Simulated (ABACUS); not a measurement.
Ge: single-point calculation at one volume of an equation of state (part 1 of 2)

System: Ge (2 atoms in the cell).
Method: Kohn-Sham DFT of a periodic cell, PBE, SG15 ONCV 1.2 PBE, no spin polarisation (ABACUS 3.10.1).

The structure derives from a Materials Project entry. It belongs to a series of runs on one base structure; here: volume scaled by 0.94.

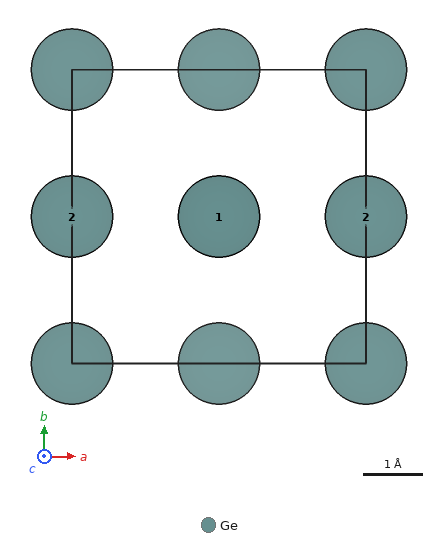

*The structure as given in the input (spheres-only view of the cell 2 times as large as that of the calculation, set on its symmetry axes, along the c axis; atoms are numbered from 1 in the order of the input).*

Results in brief

```csv
quantity,value
outcome,converged
space group (tolerance 0.01 Å),I4₁/amd (141)
electrons treated,28
free energy,−3851.8385 eV
Fermi energy,15.523 eV
gap on the k-point mesh,none (metallic)
pressure,9.98 GPa
largest force (length of the vector),under 0.001 eV/Å
hardware,"4 threads of Intel Xeon (Sapphire Rapids), 16 GiB of memory available, shared host"
```

Points of doubt noted for this run: home made orbitals. The cell is under a pressure of 10.0 GPa at this level, so it is not at its equilibrium volume.

The input
```
INPUT_PARAMETERS
suffix              Ge
calculation         scf
basis_type          lcao
pseudo_dir          ./
orbital_dir         ./
symmetry            1
dft_functional      pbe
ecutwfc             100
pseudo_rcut         10
nspin               1
nbands              18
ks_solver           genelpa
smearing_method     fd
smearing_sigma      0.00367493
scf_thr             1e-07
scf_nmax            100
mixing_type         broyden
mixing_beta         0.7
cal_force           1
cal_stress          1
out_mul             1
```

File STRU
```
ATOMIC_SPECIES
Ge 72.6300 Ge_ONCV_PBE-1.2.upf

NUMERICAL_ORBITAL
Ge_confined-atom_7au_3s3p3d1f.orb

LATTICE_CONSTANT
1.8897261246

LATTICE_VECTORS
-2.5219343658 2.5219343658 1.3688860134
2.5219343658 -2.5219343658 1.3688860134
2.5219343658 2.5219343658 -1.3688860134

ATOMIC_POSITIONS
Cartesian

Ge
0.0
2
0.0000000000 0.0000000000 1.3688860134 1 1 1
2.5219343658 0.0000000000 0.6844430067 1 1 1
```

File KPT
```
K_POINTS
0
Gamma
10 10 10 0 0 0
```

Command:
```bash
OMP_NUM_THREADS=1 mpirun -np 4 abacus > log
```

What the program printed
```
ABACUS v3.10.1

               Atomic-orbital Based Ab-initio Computation at UStc

 ------------------------------------------------------------------------------------

 READING GENERAL INFORMATION
                           global_out_dir = OUT.Ge/
                           global_in_card = INPUT
                               pseudo_dir = ./
                              orbital_dir = ./
                                    DSIZE = 4
                                    GSIZE = 1

 READING UNITCELL INFORMATION
                                    ntype = 1
                  lattice constant (Bohr) = 1.88973
              lattice constant (Angstrom) = 1

 READING ATOM TYPE 1
                               atom label = Ge
                      L=0, number of zeta = 3
                      L=1, number of zeta = 3
                      L=2, number of zeta = 3
                      L=3, number of zeta = 1
             number of atom for this type = 2

                        TOTAL ATOM NUMBER = 2
CARTESIAN COORDINATES ( UNIT =       1.889726124600 Bohr ).
    atom                   x                   y                   z     mag                  vx                  vy                  vz
tauc_Ge1            0.0000000000        0.0000000000        1.3688860134  0.0000        0.0000000000        0.0000000000        0.0000000000
tauc_Ge2            2.5219343658        0.0000000000        0.6844430067  0.0000        0.0000000000        0.0000000000        0.0000000000

                          Volume (Bohr^3) = 235.013
                             Volume (A^3) = 34.8253

 Lattice vectors: (Cartesian coordinate: in unit of a_0)
             -2.52193            +2.52193            +1.36889
             +2.52193            -2.52193            +1.36889
             +2.52193            +2.52193            -1.36889
 Reciprocal vectors: (Cartesian coordinate: in unit of 2 pi/a_0)
                   +0           +0.198261           +0.365261
            +0.198261                  +0           +0.365261
            +0.198261           +0.198261                  +0
 The esolver type has been set to : ksdft_lcao

                PAO radial cut off (Bohr) = 10

 Read in pseudopotential file is Ge_ONCV_PBE-1.2.upf
                     pseudopotential type = NC
          exchange-correlation functional = PBE
                 nonlocal core correction = 0
                        valence electrons = 14
                                     lmax = 2
                           number of zeta = 0
                     number of projectors = 6
                           L of projector = 0
                           L of projector = 0
                           L of projector = 1
                           L of projector = 1
                           L of projector = 2
                           L of projector = 2
     initial pseudo atomic orbital number = 0

 SETUP THE ELECTRONS NUMBER
            electron number of element Ge = 14
      total electron number of element Ge = 28
            AUTOSET number of electrons:  = 28
                           occupied bands = 14
                                   NLOCAL = 68
                                   NBANDS = 18
                                   NBANDS = 18
                                   NLOCAL = 68

%%%%%%%%%%%%%%%%%%%%%%%%%%%%%%%%%%%%%%%%%%%%%%%%%%%%%%%%%%%%%%%%%%%%%%%%%%%%%%%%%%%%%%%%%%%%%%%%%%%%%%%%%%
 Warning: the number of valence electrons in pseudopotential > 4 for Ge: [Ar] 3d10 4s2 4p2
 Pseudopotentials with additional electrons can yield (more) accurate outcomes, but may be less efficient.
 If you're confident that your chosen pseudopotential is appropriate, you can safely ignore this warning.
%%%%%%%%%%%%%%%%%%%%%%%%%%%%%%%%%%%%%%%%%%%%%%%%%%%%%%%%%%%%%%%%%%%%%%%%%%%%%%%%%%%%%%%%%%%%%%%%%%%%%%%%%%

 SETUP THE PLANE WAVE BASIS
 energy cutoff for charge/potential (unit:Ry) = 400
            fft grid for charge/potential = [ 45, 45, 45 ]
                        fft grid division = [ 3, 3, 3 ]
        big fft grid for charge/potential = [ 15, 15, 15 ]
                                     nbxx = 900
                                     nrxx = 24300

 SETUP PLANE WAVES FOR CHARGE/POTENTIAL
                    number of plane waves = 31737
                         number of sticks = 1107

 PARALLEL PW FOR CHARGE/POTENTIAL
     PROC   COLUMNS(POT)             PW
        1            277           7934
        2            277           7935
        3            277           7934
        4            276           7934
 --------------- sum -------------------
        4           1107          31737
                            number of |g| = 1626
                                  max |g| = 36.1747
                                  min |g| = 0.172722

----------- Double Check Mixing Parameters Begin ------------
mixing_type: broyden
mixing_beta: 0.7
mixing_gg0: 1
mixing_gg0_min: 0.1
mixing_ndim: 8
----------- Double Check Mixing Parameters End ------------

 LATTICE VECTORS: (CARTESIAN COORDINATE: IN UNIT OF A0)
             -2.52193            +2.52193            +1.36889
             +2.52193            -2.52193            +1.36889
             +2.52193            +2.52193            -1.36889
                       right hand lattice = 1
                                   NORM_A = 3.82023
                                   NORM_B = 3.82023
                                   NORM_C = 3.82023
                           ALPHA (DEGREE) = 97.377
                           BETA  (DEGREE) = 97.377
                           GAMMA (DEGREE) = 138.005

 The lattice vectors have been changed (STRU_SIMPLE.cif)

(for optimal symmetric configuration:)
                             BRAVAIS TYPE = 6
                     BRAVAIS LATTICE NAME = 06. Tetrogonal I (body-centered)
                                    ibrav = 6
                                    IBRAV = 6
                                  BRAVAIS = BODY CENTERED TETROGONAL CELL
                       LATTICE CONSTANT A = 5.04387
                                C/A RATIO = 0.542792
Original cell was already a primitive cell.
                        ROTATION MATRICES = 16
              PURE POINT GROUP OPERATIONS = 8
                   SPACE GROUP OPERATIONS = 16
                                       C2 = 3
                                       C3 = 0
                                       C4 = 0
                                       C6 = 0
                                       S1 = 2
                                       S3 = 0
                                       S4 = 2
                                       S6 = 0
                              POINT GROUP = D_2d
               POINT GROUP IN SPACE GROUP = D_4h

 SETUP K-POINTS
                                    nspin = 1
                   Input type of k points = Monkhorst-Pack(Gamma)
                                   nkstot = 1000
                       right hand lattice = 1
(for reciprocal lattice: )
                             BRAVAIS TYPE = 6
                     BRAVAIS LATTICE NAME = 06. Tetrogonal I (body-centered)
                                    ibrav = 6
                       right hand lattice = 1
(for k-lattice: )
                             BRAVAIS TYPE = 6
                     BRAVAIS LATTICE NAME = 06. Tetrogonal I (body-centered)
                                    ibrav = 6
                       right hand lattice = 1
                        ROTATION MATRICES = 16
                               nkstot_ibz = 102
K-POINTS REDUCTION ACCORDING TO SYMMETRY
     IBZ    DIRECT_X    DIRECT_Y    DIRECT_Z  WEIGHT  ibz2bz
       1  0.00000000  0.00000000  0.00000000  0.0010       0
       2 -0.10000000  0.00000000  0.10000000  0.0080       1
       3 -0.20000000  0.00000000  0.20000000  0.0080       2
       4 -0.30000000  0.00000000  0.30000000  0.0080       3
       5 -0.40000000  0.00000000  0.40000000  0.0080       4
       6  0.50000000  0.00000000  0.50000000  0.0040       5
       7  0.10000000  0.10000000 -0.20000000  0.0080      11
       8 -0.10000000 -0.20000000  0.30000000  0.0160      12
       9 -0.10000000 -0.30000000  0.40000000  0.0160      13
      10  0.40000000  0.10000000  0.50000000  0.0160      14
      11  0.50000000  0.10000000  0.40000000  0.0160      15
      12 -0.40000000  0.10000000  0.30000000  0.0160      16
      13 -0.10000000  0.30000000 -0.20000000  0.0160      17
      14 -0.20000000  0.10000000  0.10000000  0.0160      18
      15 -0.10000000  0.10000000  0.00000000  0.0040      19
      16 -0.20000000 -0.20000000  0.40000000  0.0080      22
      17  0.30000000  0.20000000  0.50000000  0.0160      23
      18  0.40000000  0.20000000  0.40000000  0.0160      24
      19  0.50000000  0.20000000  0.30000000  0.0160      25
      20 -0.20000000  0.40000000 -0.20000000  0.0160      26
      21 -0.20000000  0.30000000 -0.10000000  0.0160      27
      22 -0.20000000  0.20000000  0.00000000  0.0040      28
      23  0.30000000  0.30000000  0.40000000  0.0080      33
      24  0.40000000  0.30000000  0.30000000  0.0160      34
      25  0.50000000  0.30000000  0.20000000  0.0160      35
      26 -0.40000000  0.30000000  0.10000000  0.0160      36
      27 -0.30000000  0.30000000  0.00000000  0.0040      37
      28  0.40000000  0.40000000  0.20000000  0.0080      44
      29  0.50000000  0.40000000  0.10000000  0.0160      45
      30 -0.40000000  0.40000000  0.00000000  0.0040      46
[... 72 further k points ...]

                               nkstot now = 102
[... K-POINTS DIRECT COORDINATES: 102 rows ...]

           k-point number in this process = 102
       minimum distributed K point number = 102
[... stars of the k points ...]

[... K-POINTS CARTESIAN COORDINATES: 102 rows ...]

[... K-POINTS DIRECT COORDINATES: 102 rows ...]

 SETUP PLANE WAVES FOR WAVE FUNCTIONS
     energy cutoff for wavefunc (unit:Ry) = 100
              fft grid for wave functions = [ 45, 45, 45 ]
                    number of plane waves = 6105
                         number of sticks = 373

 PARALLEL PW FOR WAVE FUNCTIONS
     PROC   COLUMNS(POT)             PW
        1             93           1526
        2             93           1526
        3             93           1526
        4             94           1527
 --------------- sum -------------------
        4            373           6105

 SET NONLOCAL PSEUDOPOTENTIAL PROJECTORS
 max number of nonlocal projetors among all species is 6

 -------------------------------------------
 SELF-CONSISTENT
 -------------------------------------------

 SETUP SEARCHING RADIUS FOR PROGRAM TO SEARCH ADJACENT ATOMS
                  longest orb rcut (Bohr) = 7
   longest nonlocal projector rcut (Bohr) = 2.72
                     search radius (Bohr) = 19.4
              searching radius is (Bohr)) = 19.4
         searching radius unit is (Bohr)) = 1.89
                         PeriodicBoundary = 1
                        Radius(unit:lat0) = 10.3
                                   glayer = [ 6, 6, 4 ]
                             glayer_minus = [ 5, 5, 3 ]

Find the coordinate range of the input atom(unit:lat0).
                                  min_tau = [ -32.8, -32.8, -17.1 ]
                                  max_tau = [ 35.3, 32.8, 19.2 ]
                                BoxNumber = [ 11, 11, 7 ]

 SETUP EXTENDED REAL SPACE GRID FOR GRID INTEGRATION
                          real space grid = [ 45, 45, 45 ]
                 big cell numbers in grid = [ 15, 15, 15 ]
             meshcell numbers in big cell = [ 3, 3, 3 ]
                        extended fft grid = [ 24, 24, 16 ]
                dimension of extened grid = [ 64, 64, 48 ]
                            UnitCellTotal = 125
              Atom number in sub-FFT-grid = 2
    Local orbitals number in sub-FFT-grid = 68
                                ParaV.nnr = 83810
                                 init_chg = atomic

 LCAO ALGORITHM --------------- ION=   1  ELEC=   1--------------------------------

 Density error is 0.0228164135523
----------------------------------------------------------
     Energy           Rydberg                 eV
```
